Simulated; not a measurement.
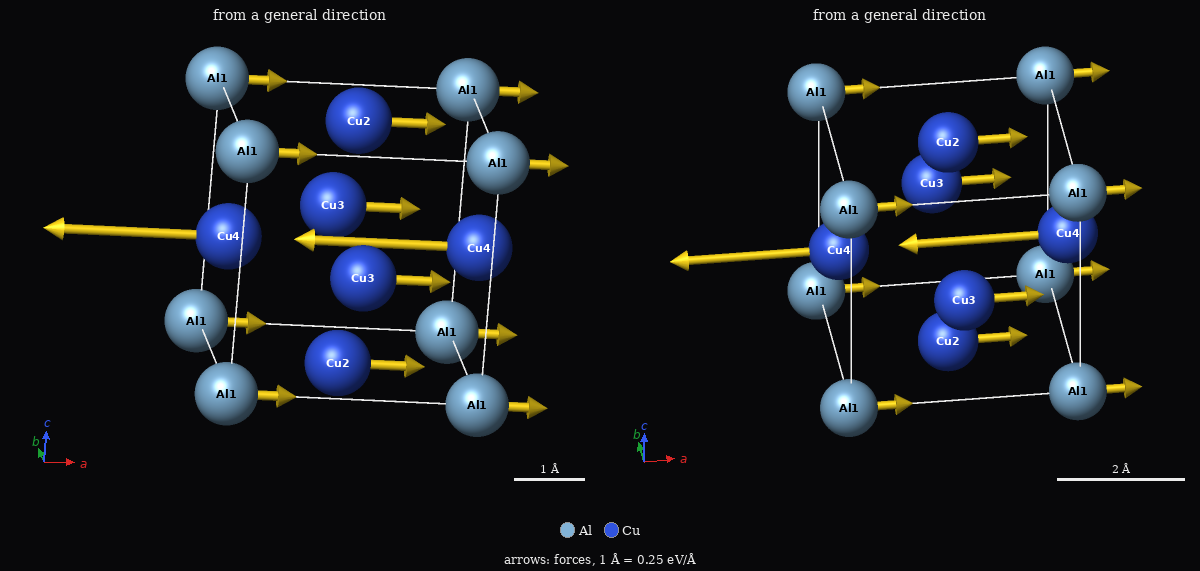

View from two general directions, drawn as a spheres-only model. One simulation cell is framed, with atoms on its boundary repeated. The arrows are the computed forces on the atoms.

System: AlCu3. Method used: DFT r2SCAN, scalar-relativistic, plane waves, PAW. It ran with wavefunction cutoff 500 eV, 14×14×14 k-mesh, Gaussian smearing of 0.15 eV, no spin polarisation.

### Has this structure been optimised to equilibrium?

No. The atoms still feel forces of up to about 0.56 eV/Å, far above a usual threshold of 0.01 to 0.03 eV/Å.

### Which atom is furthest from force balance?

Cu4, about 0.56 eV/Å.

### Give the mean magnitude of the force by element.

Mean magnitudes: about Al 0.15 eV/Å, Cu 0.32 eV/Å.

Provenance: a structure listed in the Materials Project. The cell was then strained or its atoms displaced on purpose. A calculation with the program used it as input.

Run time: the r2SCAN single point behind this (4 atoms in its input) took 42 s of wall time on 2 threads of virtual AMD Turin (Zen 5), with a peak memory of 0.77 GiB. The host was shared, so the time is rough. The program was a development build.
